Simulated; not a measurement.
## Electronic structure of TiC in real space

The calculation's input:

```
crystal:
  lattice:
    - [0.0, 2.1500803299, 2.1500803299]
    - [2.1500803299, 0.0, 2.1500803299]
    - [2.1500803299, 2.1500803299, 0.0]
  atoms:
    - { symbol: Ti, position: [0.0, 0.0, 0.0] }
    - { symbol: C, position: [0.5, 0.5, 0.5] }
basis:
  ecutwfc: 500
kpoints:
  mp_grid: { grid: [16, 16, 16] }
hamiltonian:
  xc: r2scan
scf:
  occupations: { method: gaussian, width: 0.1 }
output:
  forces: true
  stress: true
  eigenvalues: true
  write_density: true
  write_potential: true
  elf: true
  volumetric_format: npy
relax:
  adjacent_minimum: "off"
  f_tol: 0.008
  max_steps: 50
  cell: { stress_tol: 0.08, p_target: 2.0 }
```

Command:

```sh
dft run input.yaml --threads 1 --pin off --max-ram 2560MiB --backend cpu --events-out ev --progress --plain --runs-dir out
```

Below, planes, directions and counts refer to the conventional cell (a = 4.32 Å, b = 4.32 Å, c = 4.32 Å, α = 90.00°, β = 90.00°, γ = 90.00°).

The fields are those of the run's last geometry, not of the input's.

Space group Fm-3m; a structure from a database of computed crystals, not necessarily the ambient phase; computed pressure about 2 GPa in this cell; computed without spin polarisation.

These are results of DFT r2SCAN, scalar-relativistic, plane waves, PAW, not measurements.

In a PAW calculation such maps are meaningful between the atoms, not at the nuclei.

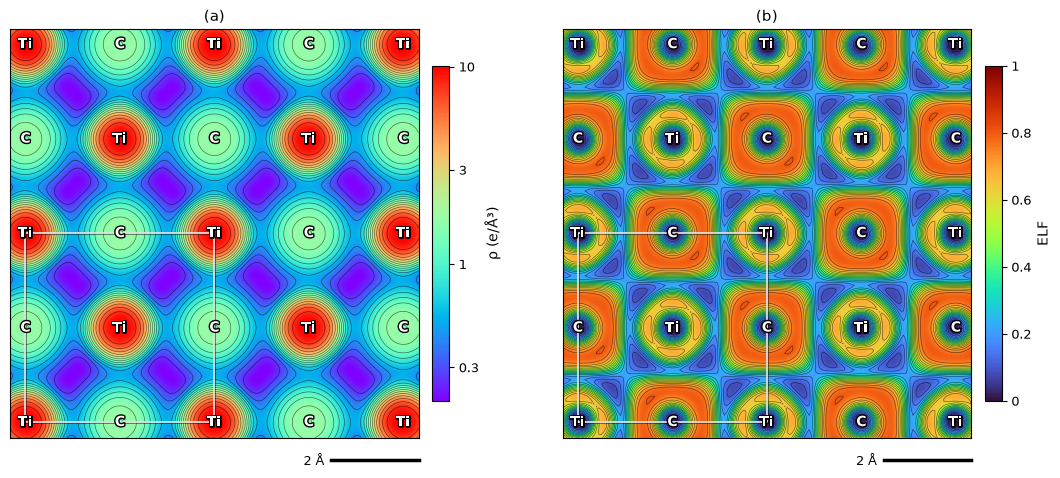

Figure 1. (a) valence electron density; (b) ELF on the (010) plane of the conventional cell.

Read the bonding off the picture.

Atoms in the plane: Ti and C.
Ti–C (2.16 Å): ρ at the midpoint is about 0.52 e/Å³; the ELF peaks at about 0.80 in the valence shell of C, 0.7 Å from its nucleus, and is about 0.30 at the midpoint.
Between the atoms the lowest density in this plane is 0.2 e/Å³.
The features right at Ti lie inside the PAW spheres, where the map follows smoothed inner orbitals and isn't to be read closely.

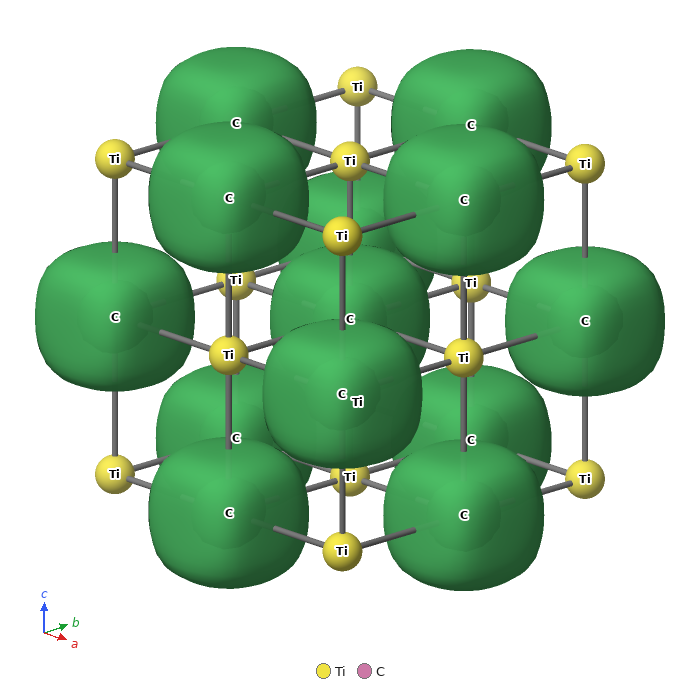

Figure 2. Isosurface of the electron localisation function at 0.65 (green), seen at an oblique angle. Core shells and regions of very low density are left out. Sticks mark near contacts.

Identify the bonds, lone pairs and shells in this picture.

The surface consists of four regions wrapped around C (the valence shell of each), counted in one cell of 8 atoms. Any copies at cell faces, edges or corners count once.

Metal or insulator at this level of theory?

It has no gap at the Fermi level at this level of theory.

The run behind this (2 atoms in its input) took 41 s of wall time on one thread of Intel Xeon at 2.5 GHz (Skylake/Cascade Lake), with a peak memory of 0.44 GiB. The host was shared with other jobs. The program was a development build.
